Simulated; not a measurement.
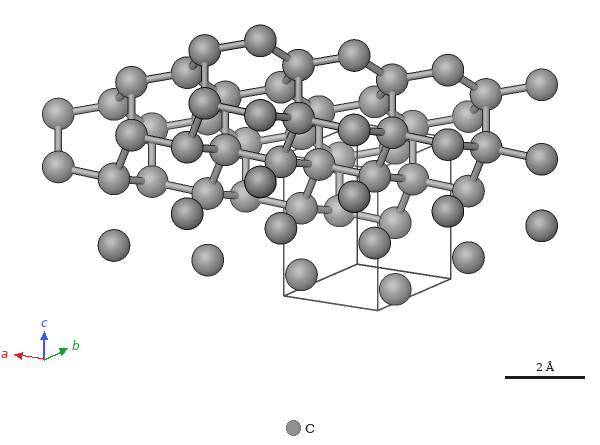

**Figure 1.** The structure as given in the input (ball-and-stick view of the cell of the calculation, repeated 4 × 3 × 1, seen at an oblique angle). An atom can appear more than once, as a periodic image. Near neighbours in the periodic cell (some may lie outside the picture): C has 3 C at 1.46 to 1.54 Å; C has 4 C at 1.46 to 1.54 Å.

Run report: C, single-point calculation

- system: C (4 atoms in the cell)
- method: DFT r2SCAN, scalar-relativistic, plane waves, PAW, no spin polarisation

The structure derives from an entry of the Crystallography Open Database. It belongs to a series of runs on one base structure; here: atom 1 (C) moved -0.400 A towards its neighbour atom 3 (C) at 1.544 A. Figures and captions count atoms from 1; the log counts them from 0 in places.

### Log
```
Engine: dft, x86_64-unknown-linux-gnu
Pseudopotentials: kind: paw
Pseudopotential: C, paw, valence charge 4, recommended cutoff 500 eV (meta_gga), C.paw
Functional definition: r2SCAN
  parameter k0 = 0.174
  parameter k1 = 0.065
  parameter a1 = 4.9479
  exchange = r2scan_x(k0 = k0, k1 = k1, a1 = a1)
  correlation = r2scan_c
Crystal: 4 atoms, lattice volume = 22.688 Å³
Basis set: ecut = 500 eV, 573 PW (Γ), exchange–correlation on 80×80×128 points (64 copies of the dense FFT grid, shifted against one another)
Bands: 12, of which v1, the nominal top of the filled ones, is band 8 counted from 1 (7 counted from 0)
Symmetry: 6 space group operations
Space group: P3m1 (ITA 156), of the structure as read, at distance tolerance 2.8e-5 Å
k-points: 100 of 864 (time reversal used)
Non-local potential: C, projectors of the file, l = 0: 2, l = 1: 2, l = 2: 1
PAW form: soft (Blöchl's): semilocal exchange-correlation on the pseudo side does not see the compensation charge
PAW frozen core: C, regenerated for the run's functional (the file was generated under x = pbe(κ = 0.804, μ = 0.2195149727645171), c = pbe(β = 0.06672455060314922))
PAW one-centre angular grid: C, 302 points (default); XC on 239 of its mesh's 2573 points in the sphere
Initial density: superposition of atomic densities (neutral atoms: chi_scale 0, normalization atom), corrected by the library's trained network
Initial wavefunctions: pseudopotential atomic-orbital guess
Functional: x = r2scan, c = r2scan; τ floored in thin density (d = 2e-4 eV/Å³)
SCF iter   1: F=—  HF=-1002.968667 eV  |F-HF|=—  |Δ(HF+E_count)|=         —  Δρ=1.24e-2  dr2=1.83e-2  dr2_τ=7.95e-1  ethr=1.77e-3  ⟨swp⟩=6.3  Hψ=7420  notcnv=0
preconditioner: auto → none  [insulator: Δε(μ)=0.248 eV  Ē_g=17.175 eV  σ=0.050 eV  W_gap=0.70  n_scr=2 (ndim 8)  ℏωp=31.2 eV  f_vac=0.000  D(μ)=0.16/eV (n_scr^D=0)  ε∞_Penn≈4.3]
SCF iter   2: F=—  HF=-1003.085097 eV  |F-HF|=—  |Δ(HF+E_count)|=   1.16e-1  Δρ=6.81e-3  dr2=4.18e-3  dr2_τ=2.88e-4  ethr=1.15e-4  ⟨swp⟩=2.0  Hψ=3201  notcnv=0
SCF iter   3: F=—  HF=-1003.085119 eV  |F-HF|=—  |Δ(HF+E_count)|=   2.23e-5  Δρ=2.76e-3  dr2=9.88e-4  dr2_τ=7.84e-5  ethr=2.61e-5  ⟨swp⟩=2.2  Hψ=1693  notcnv=0
SCF iter   4: F=—  HF=-1003.085084 eV  |F-HF|=—  |Δ(HF+E_count)|=   3.50e-5  Δρ=7.92e-4  dr2=1.94e-4  dr2_τ=3.10e-5  ethr=6.17e-6  ⟨swp⟩=2.2  Hψ=1804  notcnv=0
SCF iter   5: F=—  HF=-1003.085038 eV  |F-HF|=—  |Δ(HF+E_count)|=   4.63e-5  Δρ=1.99e-4  dr2=5.62e-6  dr2_τ=7.25e-7  ethr=1.21e-6  ⟨swp⟩=2.2  Hψ=1705  notcnv=0
SCF iter   6: F=—  HF=-1003.085037 eV  |F-HF|=—  |Δ(HF+E_count)|=   5.49e-7  Δρ=7.47e-5  dr2=4.12e-7  dr2_τ=6.24e-8  ethr=3.51e-8  ⟨swp⟩=2.8  Hψ=1920  notcnv=0
SCF iter   7: F=-1003.085037 eV  HF=-1003.085037 eV  |F-HF|=1.69e-8  |Δ(HF+E_count)|=   2.91e-7  Δρ=1.81e-5  dr2=2.40e-8  dr2_τ=3.68e-9  ethr=6.25e-10  ⟨swp⟩=10.2  Hψ=8872  notcnv=0
SCF 1 converged in 7 iterations: F = -1003.085037 eV  dr2 = 2.40e-8
  greatest PAW one-centre occupation: 0.677 electrons in one spin orbital (limit 2), on the C atom at site 0 (counted from 0), in its partial waves of l = 0
SCF converged after 7 iterations
Free energy (F): -1003.085037 eV
Harris-Foulkes:  -1003.085037 eV  (|F-HF|=1.69e-8)
Internal energy: -1003.084853 eV  (E = F + TS)
E sigma→0 (E₀):  -1003.084945 eV
Entropy (-TS):   -0.000184 eV (-0.046 meV/atom)
Fermi energy:    15.772074 eV
--- Per-component energies (eV) ---
  E_band       = 59.556145
  E_kinetic    = 371.162428
  E_local      = -266.170682  (includes V_loc(G=0)·N_el)
  E_nonlocal   = 106.634220
  E_hartree    = 62.848829
  E_xc         = -191.994106
  E_vxc        = -265.566352  (∫ρ·V_xc dr)
  E_paw        = -402.983190  (= ΣΔE_a)
  E_vpaw       = -26.360746  (= ΣTr[D̂ρ^β])
  E_aug_tail   = 0.000017  (compensation charges beyond the density's cutoff)
  E_vtau       = 14.159815  (kinetic-family band-sum trace: ∫τ·v_τ [+ j·A + Jᵃ·Aᵃ] dr)
  E_ewald      = -682.483275
  E_core_change = -0.099095  (= ΣΔE_core)
  E_smearing   = -0.000184  (= −TS)
  E_closure    = 0.000000  (closes the sum)
  Σ components = -1003.085037   (vs F -1003.085037, Δ=0.00e0)
--- Forces (eV/Å), atoms counted from 1 ---
  atom   1  C      0.00000000    -0.00000000    12.28229599
  atom   2  C     -0.00000000     0.00000000    -5.27751709
  atom   3  C      0.00000000    -0.00000000    -1.19385398
  atom   4  C     -0.00000000     0.00000000    -5.81100506
  max |Σ_I F_I| component: 8.02e-5 eV/Å
--- Stress (GPa, compression-positive) ---
        1.791267       0.000000       0.000000
        0.000000       1.791267       0.000000
        0.000000       0.000000      62.247608
  P = ⅓ Tr σ = 21.9434 GPa (219.434 kbar)
--- Band table (eV; the first three rows and the last of 100) ---
  k-point 0: bands = ["-10.0677", "-3.6240", "0.2596", "8.7287", "8.7287", "12.8838", "12.8838", "15.9735", "17.5033", "19.1818", "19.1818", "21.5335"]
  k-point 1: bands = ["-9.9254", "-4.4962", "1.5195", "8.7970", "8.7970", "12.7303", "12.7303", "14.1803", "18.0836", "19.3629", "19.3629", "21.8177"]
  k-point 2: bands = ["-9.5714", "-5.7586", "3.9160", "8.9474", "8.9474", "11.2837", "12.4182", "12.4182", "18.3894", "19.7929", "19.7929", "22.1774"]
  k-point 99: bands = ["-2.7304", "-1.7133", "0.7204", "1.1015", "1.4777", "4.4831", "9.6837", "12.3798", "16.2805", "20.5918", "23.2144", "26.1292"]
```

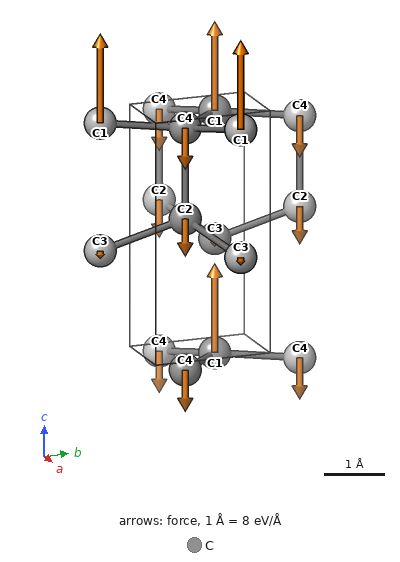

**Figure 2.** Forces on the atoms as orange arrows (ball-and-stick view of the cell of the calculation, seen slightly off an axis; neighbours outside the cell are drawn fainter; atoms are numbered from 1 in the order of the input). The largest act on C1 (12.28 eV/Å); C4 (5.81 eV/Å); C2 (5.28 eV/Å). The geometry is not a stationary point of this energy.

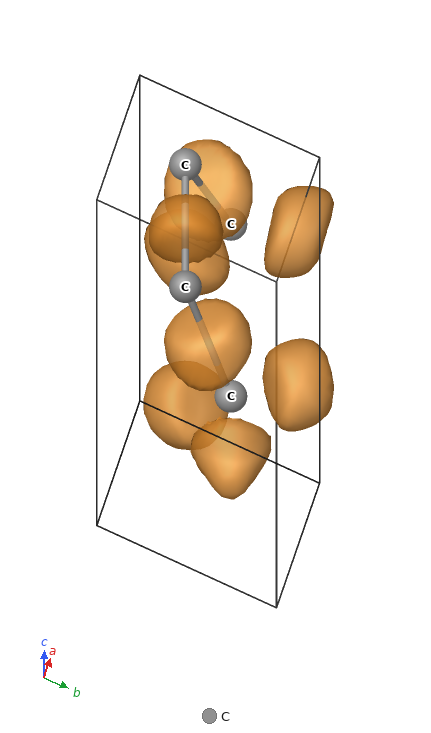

**Figure 3.** Isosurface of the electron localisation function at 0.75 (orange), seen at an oblique angle. Core shells and regions of very low density are left out. Sticks mark near contacts. The outline is the cell set on symmetry axes. Profiles from the grid: C–C (1.46 Å): the ELF peaks at about 0.95 between the atoms, which marks a shared electron pair. The plotted fields are those of the smooth pseudo-waves, so they aren't physical inside the PAW spheres.

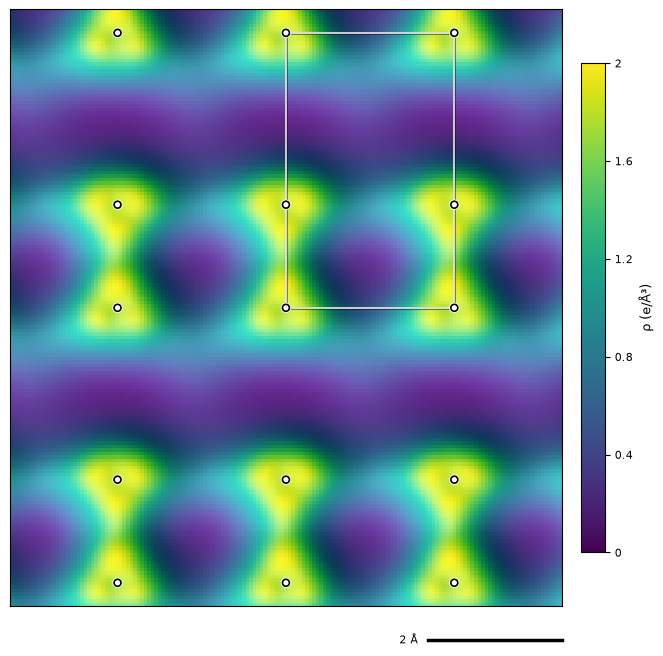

**Figure 4.** Valence electron density on the (100) plane of the conventional cell. Circles mark the nuclei in the plane (C). Atoms in the plane: C. C–C (1.54 Å): the density is about 1.6 e/Å³ at the midpoint. Away from the nuclei the density in this plane falls to 0.15 e/Å³ at its lowest.

The run was set up as follows.

### The input
```yaml
crystal:
  lattice:
    - [2.5220988435, 0.0, 0.0]
    - [-1.2610494217, 2.1842016693, 0.0]
    - [0.0, 0.0, 4.1186]
  atoms:
    - { symbol: C, position: [0.3333333333, 0.6666666667, -0.0346203807] }
    - { symbol: C, position: [0.6666666667, 0.3333333333, 0.5625] }
    - { symbol: C, position: [0.3333333333, 0.6666666667, 0.4375] }
    - { symbol: C, position: [0.6666666667, 0.3333333333, 0.9375] }
basis:
  ecutwfc: 500
kpoints:
  mp_grid: { grid: [12, 12, 6] }
hamiltonian:
  xc: r2scan
scf:
  occupations: { method: gaussian, width: 0.05 }
output:
  forces: true
  stress: true
  eigenvalues: true
  write_density: true
  write_potential: true
  elf: true
  volumetric_format: npy
```

Launch command:
```bash
dft run input.yaml --threads 2 --pin off --max-ram 5120MiB --backend cpu --events-out ev --progress --plain --runs-dir out
```

### Results in brief

- outcome: converged
- space group (tolerance 0.01 Å): P3m1 (156)
- electrons treated: 16
- free energy: −1003.0850 eV
- Fermi energy: 15.772 eV
- gap on the k-point mesh: none (metallic)
- pressure: 21.94 GPa
- largest force (length of the vector): 12.282 eV/Å
- hardware: 2 threads of AMD EPYC (Zen 5), 16 GiB of memory available, shared host
- wall time: 1.3 s (CPU time 2.5 s)
- peak memory: 0.45 GiB
